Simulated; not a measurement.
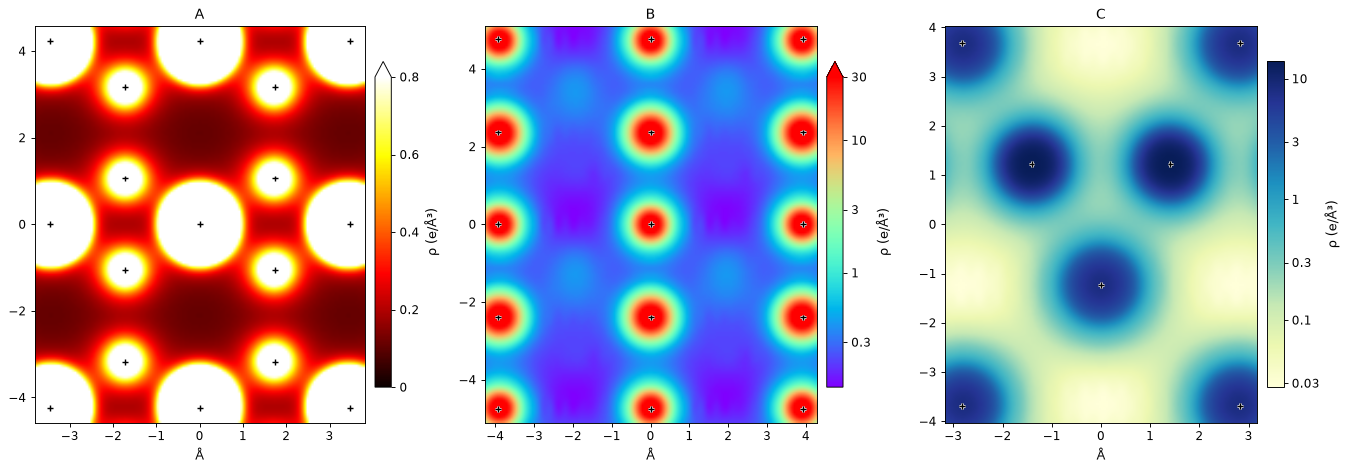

The valence charge density (pseudo) of 3 systems, each on a plane through atoms (crosses mark nuclei in the plane).

These are results of DFT PBEsol, scalar-relativistic, plane waves, PAW, not measurements.

System 1: HfH$_{2}$, the (100) plane of the conventional cell. Space group I4/mmm.

```
Hf H
1.0
     3.46427    0.00000    0.00000
     0.00000    3.46427    0.00000
     0.00000    0.00000    4.23767
Hf H
2 4
Cartesian
  0.0000 0.0000 0.0000
  1.7321 1.7321 2.1188
  0.0000 1.7321 1.0594
  1.7321 0.0000 3.1783
  1.7321 0.0000 1.0594
  0.0000 1.7321 3.1783
```

System 2: Ga$_{3}$Ni$_{2}$, the (010) plane of the conventional cell. Space group P-3m1; changed on purpose from its base cell (volume × 0.94, shape and atoms relaxed); computed pressure about 10 GPa in this cell; computed without spin polarisation.

System 3: BiPd, the (110) plane of the conventional cell. Space group P6₃/mmc.

```
Bi Pd
1.0
     4.25456    0.00000    0.00000
    -2.12728    3.68455    0.00000
     0.00000    0.00000    5.64250
Bi Pd
2 2
Cartesian
  0.0000 2.4564 1.4106
  2.1273 1.2282 4.2319
  0.0000 0.0000 0.0000
  0.0000 0.0000 2.8213
```

### Which map belongs to which system?

Panel A is system 1, HfH$_{2}$: the plane holds Hf and H. Hf–H (2.03 Å): ρ at the midpoint is about 0.66 e/Å³. Panel B is system 2, Ga$_{3}$Ni$_{2}$: the plane holds Ga and Ni. Ga–Ni (2.37 Å): the density is about 0.43 e/Å³ at the midpoint. Panel C is system 3, BiPd: the plane holds Bi and Pd. Pd–Pd (2.82 Å): ρ is about 0.28 e/Å³ halfway.

Wall time of the runs: PBEsol cell relaxation (2 runs, 3 to 4 atoms), 67 to 77 s each; PBEsol fixed-volume relaxation (5 atoms), 2.6 min. They ran on one thread of various Arm Neoverse processors. Launch command: `dft run input.yaml --threads 1 --pin off --max-ram 2560MiB --backend cpu --events-out ev --progress --plain --runs-dir out`. The times give a sense of scale, and aren't a controlled comparison. The hosts were shared, so the times are rough. The program was a development build.
